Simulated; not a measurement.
ScAl: several calculations on one system

**1. Vibrations**

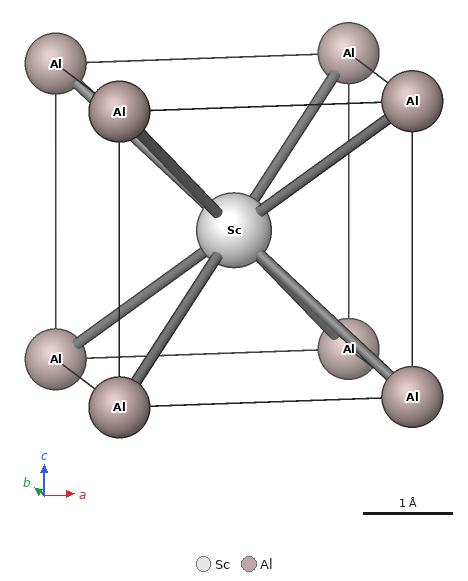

Normal modes of a crystal of ScAl at 1.02 times its rest volume, space group Pm-3m (No. 221), at the zone centre. A ball-and-stick model of the cell of the calculation, seen slightly off an axis.

Theory: DFT PBE, scalar-relativistic, plane waves, PAW. Set-up: plane-wave cutoff 420 eV; k-point mesh 12 × 12 × 12; occupations fermi dirac; smearing width 0.15 eV; no spin polarisation.

The frequencies depend somewhat on the k-mesh and the smearing.

**List the optical modes.**

The calculation's cell holds 2 atoms, so there are 3 optical modes, in 1 level. The optical modes span T₁u. No level is unstable.

```json
{"level": "1", "symmetry": "T₁u", "frequency (cm⁻¹)": "269", "activity": "infrared-active"}
```

In this calculation the crystal has no gap, so free carriers would screen its infrared response.

The displacement patterns (one member of each degenerate set):

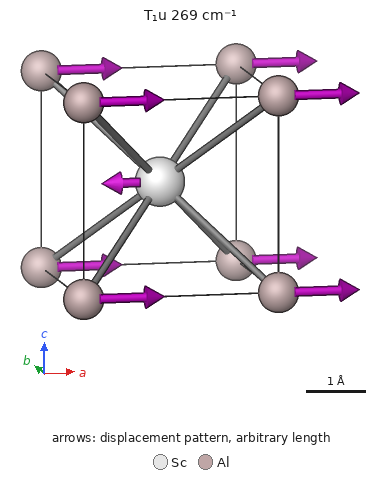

**2. One mode**

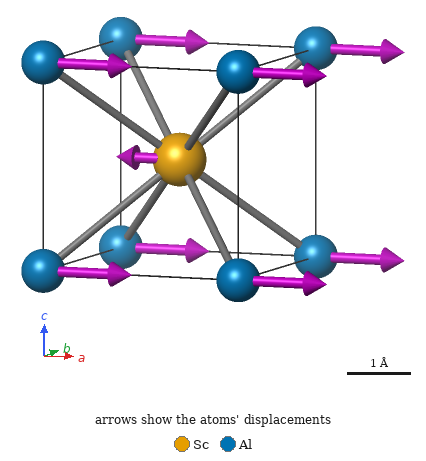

One vibrational mode of a crystal of ScAl at the zone centre. The purple arrows give the relative displacements of the atoms. Style: ball-and-stick. Shown: the cell of the calculation, slightly off an axis.

Method: DFT PBE, scalar-relativistic, plane waves, PAW. (plane-wave cutoff 420 eV; k-point mesh 12 × 12 × 12; occupations fermi dirac; smearing width 0.15 eV; no spin polarisation)

The frequencies depend somewhat on the k-mesh and the smearing.

Q: Describe the mode and give its frequency.

A: This is the T₁u mode (triply degenerate; one member of the set is drawn) at 278 cm⁻¹, the only optical level, infrared-active by symmetry. The Al sublattice moves against the Sc sublattice, along a; the kinetic energy is shared as Al 62 %, Sc 38 %. In this calculation the crystal has no gap, so free carriers would screen its infrared response.

**3. One mode**

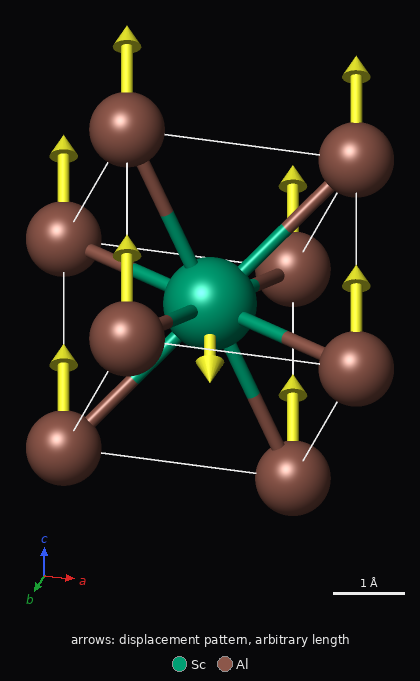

One vibrational mode of crystalline ScAl at 0.98 times its rest volume at the zone centre. The yellow arrows are the displacements of the atoms (eigenvector over the root of the mass), of arbitrary overall length and sign. A ball-and-stick model of the cell of the calculation, seen from a free direction.

Theory: DFT PBE, scalar-relativistic, plane waves, PAW.

Input file:
```yaml
crystal:
  lattice:
    - [3.3600192575, 0.0, 0.0]
    - [0.0, 3.3600192575, 0.0]
    - [0.0, 0.0, 3.3600192575]
  atoms:
    - { symbol: Sc, position: [0.5, 0.5, 0.5] }
    - { symbol: Al, position: [0.0, 0.0, 0.0] }
basis:
  ecutwfc: 420
kpoints:
  mp_grid: { grid: [12, 12, 12] }
hamiltonian:
  xc: pbe
scf:
  occupations: { method: fermi_dirac, width: 0.15 }
output:
  eigenvalues: true
phonons:
  method: dfpt
  eigenvectors: true
```

Run as
```bash
dft run input.yaml --threads 1 --pin off --max-ram 3072MiB --backend cpu --events-out ev --progress --plain --runs-dir out
```

The frequencies depend somewhat on the k-mesh and the smearing.

Q: What mode is this, and where does it lie in the spectrum?

A: This is the T₁u mode (triply degenerate; one member of the set is drawn) at 35.6 meV, the only optical level, infrared-active by symmetry. The Al sublattice moves against the Sc sublattice, along c; the kinetic energy is shared as Al 62 %, Sc 38 %. In this calculation the crystal has no gap, so free carriers would screen its infrared response.

Time and hardware: 3 timed runs behind this (PBE phonon) took 7.5 to 20 s of wall time each, on one thread of AMD EPYC 9R45 (Zen 5) or Arm Neoverse V1. The hosts were shared with other jobs. The program was a development build.
